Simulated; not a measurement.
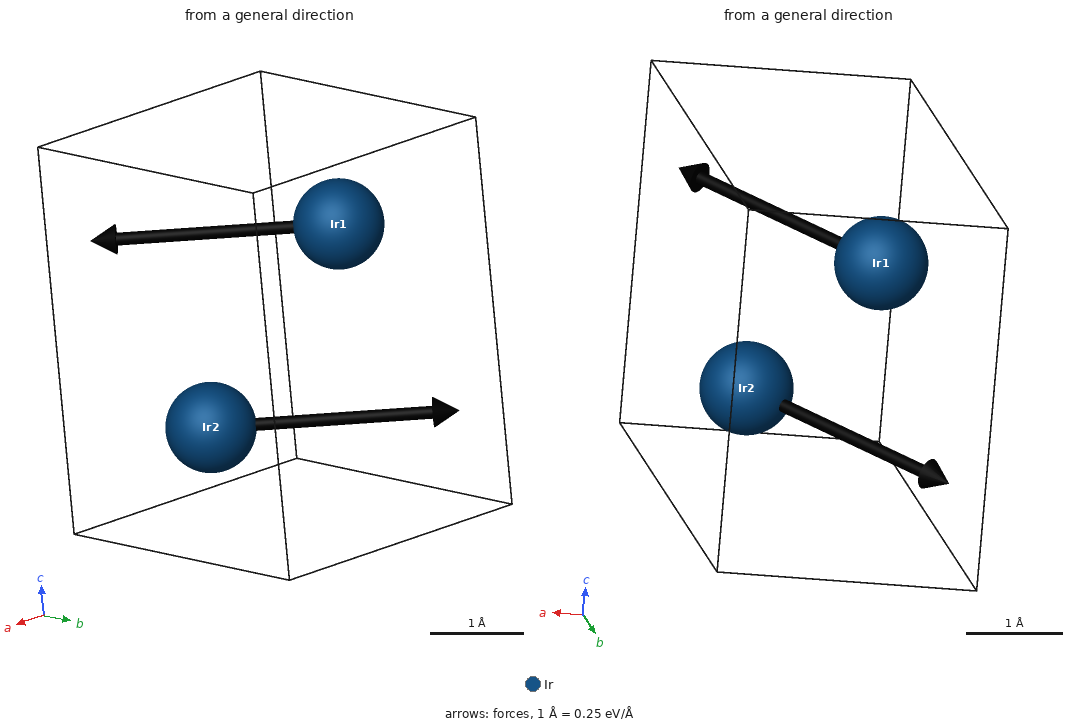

Spheres-only representation of a periodic structure, projected from two general directions. Atoms at the boundary of the cell (the run's own, in a reduced setting) (the box) are drawn once for each face, edge or corner they touch. The arrows are the computed forces on the atoms.

System: Ir. The calculation used DFT PBEsol, scalar-relativistic, plane waves, PAW, with a 420 eV plane-wave basis, k-points about 0.15 Å⁻¹ apart, Gaussian smearing of 0.15 eV, no spin polarisation.

### Would an optimiser stop at this geometry?

No. The atoms still feel forces of up to about 0.56 eV/Å, far above a usual threshold of 0.01 to 0.03 eV/Å.

### On which atom is the force largest?

Ir1 and Ir2, about 0.56 eV/Å.

The initial geometry was a structure listed in the Materials Project. The cell was then strained or its atoms displaced on purpose. It was the input of a calculation with the program.

Cost: the PBEsol single point behind this (2 atoms in its input) took 19 s of wall time on one thread of AMD EPYC 7R13 (Zen 3), with a peak memory of 0.78 GiB. The host was shared, so the time is rough. The program was a development build.
